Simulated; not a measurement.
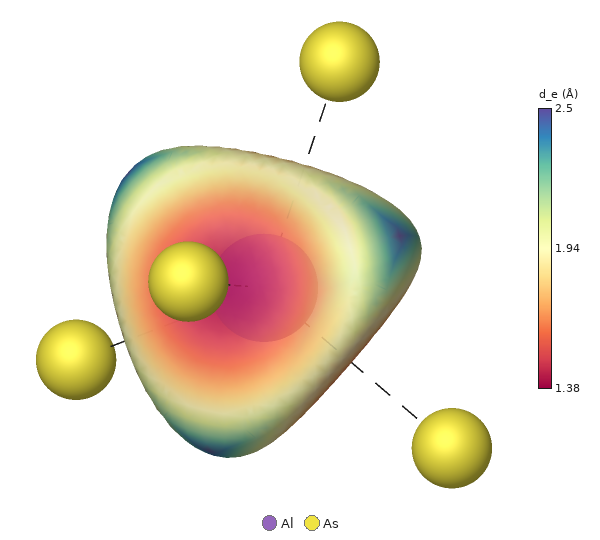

Hirshfeld surface computed for one Al atom in AlAs (F-43m), coloured by d_e. Dashed lines lead to the closest neighbours outside.

The surface is where the fragment's share of the procrystal density (the sum of the densities of spherically averaged neutral Hartree-Fock atoms) equals one half. d_i and d_e are the distances from the surface to the nearest nucleus inside and outside.

Origin of the cell: a calculation's input that goes back to an entry of the Crystallography Open Database (an earlier step may have relaxed or displaced it).

```
CELL_PARAMETERS angstrom
5.66080 0.00000 0.00000
0.00000 5.66080 0.00000
0.00000 0.00000 5.66080
ATOMIC_POSITIONS crystal
Al 0.00000 0.00000 0.00000
As 0.25000 0.25000 0.25000
Al 0.00000 0.50000 0.50000
As 0.25000 0.75000 0.75000
Al 0.50000 0.00000 0.50000
As 0.75000 0.25000 0.75000
Al 0.50000 0.50000 0.00000
As 0.75000 0.75000 0.25000
```

Q: What is the shortest distance from the fragment to an atom outside it?

A: Al–As, 2.45 Å.

Q: How is the surface shared among contacts (nearest atom inside ··· nearest atom outside)?

A: Al···As 100 %. The surface faces 4 neighbours with more than 2 % of its area each: 4 As.

Q: Give the size and shape of the surface.

A: It encloses about 12.4 Å³, has an area of about 28 Å² and a globularity of 0.92 (1 for a sphere).

The PBE single point behind this (2 atoms in its input) needed 1.2 s of wall time on one thread (processor not recorded). The program was a development build.
